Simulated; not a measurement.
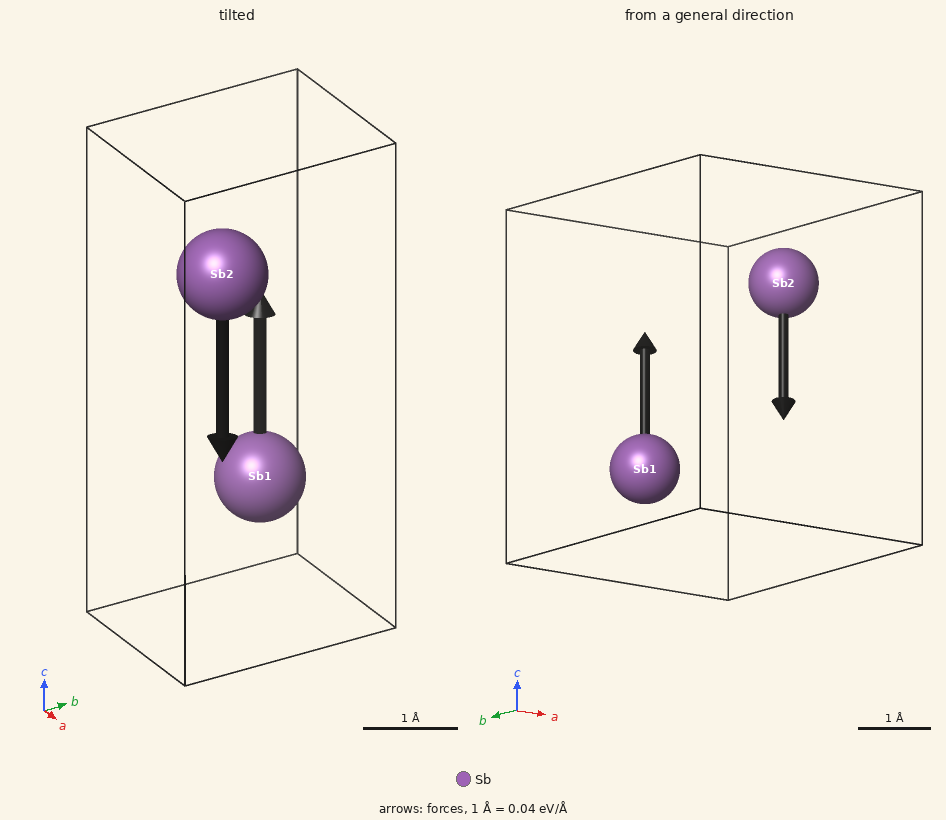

An orthographic spheres-only view of the structure, slightly off an axis and from a general direction. The parallelepiped is the simulation cell. The arrows are the computed forces on the atoms.

System: Sb. The calculation used an electronic-structure code, DFT PBEsol, scalar-relativistic, plane waves, PAW, with E_cut = 420 eV, Brillouin-zone sampling on a 12×12×8 mesh, Gaussian smearing of 0.1 eV, no spin polarisation.

> Could this be the end point of a relaxation?

No. The atoms still feel forces of up to about 0.064 eV/Å, above a usual threshold of 0.01 to 0.03 eV/Å.

> Which atom carries the strongest force?

Sb1 and Sb2, about 0.064 eV/Å.

The starting point was a structure as deposited in the Crystallography Open Database. The cell was then strained or its atoms displaced on purpose. It was run through an electronic-structure code as a DFT input.

The PBEsol single point behind this (2 atoms in its input) took 17 s on one thread (processor not recorded). The command was `dft run input.yaml --threads 1 --pin off --max-ram 1331MiB --backend cpu --events-out ev --progress --plain --runs-dir out`. The program was a development build.
